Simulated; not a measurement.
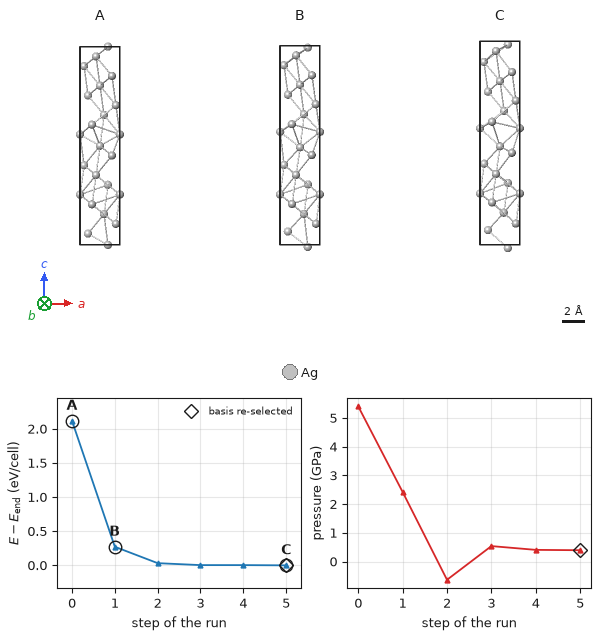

Frames of a relaxation of an interface cell of composition Ag, marked on the history of the run. A ball-and-stick model of the cell of the calculation (origin shifted), seen along the b axis.

Case: symmetric tilt boundary Sigma 5 (2 1 0), mirror between planes, shift [0.5, 0].

The calculation used an electronic-structure code, DFT PBE, scalar-relativistic, plane waves, PAW. (plane-wave cutoff 420 eV; k-point mesh 10 × 10 × 2; occupations gaussian; smearing width 0.1 eV; no spin polarisation; cell relaxed at fixed a, b, alpha, beta, gamma; force threshold 0.02 eV/Å; at most 60 steps)

**What happens along the run?**

The largest moves relative to the cell, 0.30 Å, are those of Ag atoms. The drawn cell changes as follows: a unchanged at 4.147 Å, b unchanged at 5.079 Å, c 18.847 → 19.354 Å (+2.7 %); the volume changes by +2.7 %. Some distances before and after: Ag–Ag 3.075 → 3.498 Å, Ag–Ag 2.337 → 2.691 Å, Ag–Ag 2.731 → 2.988 Å, Ag–Ag 2.932 → 2.795 Å. Over 4 accepted moves (5 points after the start) the energy falls by 2.117 eV per cell of the calculation. Largest force component: 3.7 eV/Å at the start, 0.001 eV/Å at the end. The pressure goes from 5.40 to 0.40 GPa. At 1 point the geometry stayed and the basis and grid were re-selected for the new cell (energy shift of 3.5 meV per cell of the calculation at most each time). The run took 9.8 min on 4 threads of Arm Neoverse V2 (shared host), peak memory 4.1 GiB. Energy changes below include the shifts from bases selected anew. From step 0 to 1: Ag atoms move most (0.20 Å), volume +0.5 %, energy −1.845 eV per cell of the calculation. From step 1 to 5: Ag atoms move most (0.11 Å), volume +2.2 %, energy −0.272 eV per cell of the calculation.

```tsv
step	E − E(0), meV/atom	largest force component, eV/Å	pressure, GPa	volume, Å³/atom	note
0	0.00	3.7308	5.40	18.120	
1	-92.24	0.9241	2.42	18.215	
2	-104.25	0.0862	-0.63	18.849	
3	-105.68	0.0135	0.54	18.577	
4	-105.69	0.0010	0.41	18.608	
5	-105.86	0.0010	0.40	18.608	same geometry, new basis
```
